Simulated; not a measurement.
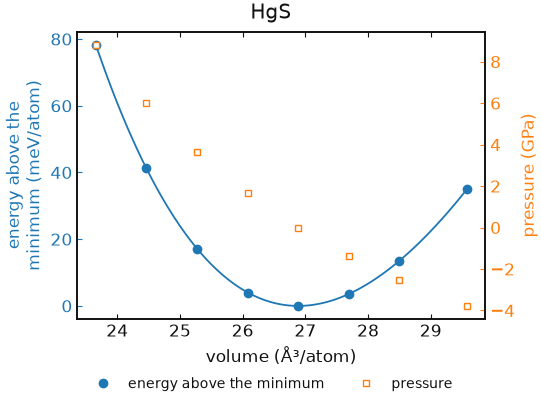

The figure shows the energy above the minimum and pressure against volume for HgS, space group F-43m (No. 216).

The given structure:
```cif
data_structure
_symmetry_space_group_name_H-M 'P 1'
_symmetry_Int_Tables_number 1
_cell_length_a 4.2366
_cell_length_b 4.2366
_cell_length_c 4.2366
_cell_angle_alpha 60.000
_cell_angle_beta 60.000
_cell_angle_gamma 60.000
_cell_volume 53.77
loop_
_atom_site_label
_atom_site_type_symbol
_atom_site_fract_x
_atom_site_fract_y
_atom_site_fract_z
_atom_site_occupancy
Hg1 Hg 0.00000 0.00000 0.00000 1
S1 S 0.25000 0.25000 0.25000 1
```

Computed with an electronic-structure code: third-order Birch-Murnaghan fit to density functional energies at scaled volumes of the given relaxed cell, shape and atoms relaxed at each volume (as far as symmetry leaves them free); energies count from the fitted minimum; plane waves with PAW datasets, Γ-centred k mesh. Level: PBE, no spin polarisation.

- wave cutoff: 420 eV
- k mesh: 12×12×12
- occupations: Gaussian
- smearing width: 0.1 eV

Give the fitted equation-of-state parameters.

A third-order Birch–Murnaghan fit gives V0 = 26.89 Å³/atom, B0 = 50.3 GPa and B′ = 4.9.

Read off the course of the pressure.

It falls from 8.82 GPa at volume 23.658 Å³/atom to −3.78 GPa at 29.573 Å³/atom, and changes sign near 26.9 Å³/atom.

Note: the gap is small or closes, and spin-orbit coupling could change it.

Wall time of the runs with 2 atoms in the input, where recorded: PBE single point (7 runs), 4.5 to 6.6 s each; PBE cell relaxation, 23 s. They ran on one thread of Arm Neoverse V1. Launch command: `dft run input.yaml --threads 1 --pin off --max-ram 2560MiB --backend cpu --events-out ev --progress --plain --runs-dir out`. This isn't a like-for-like benchmark. The hosts were shared, and the program was a development build.
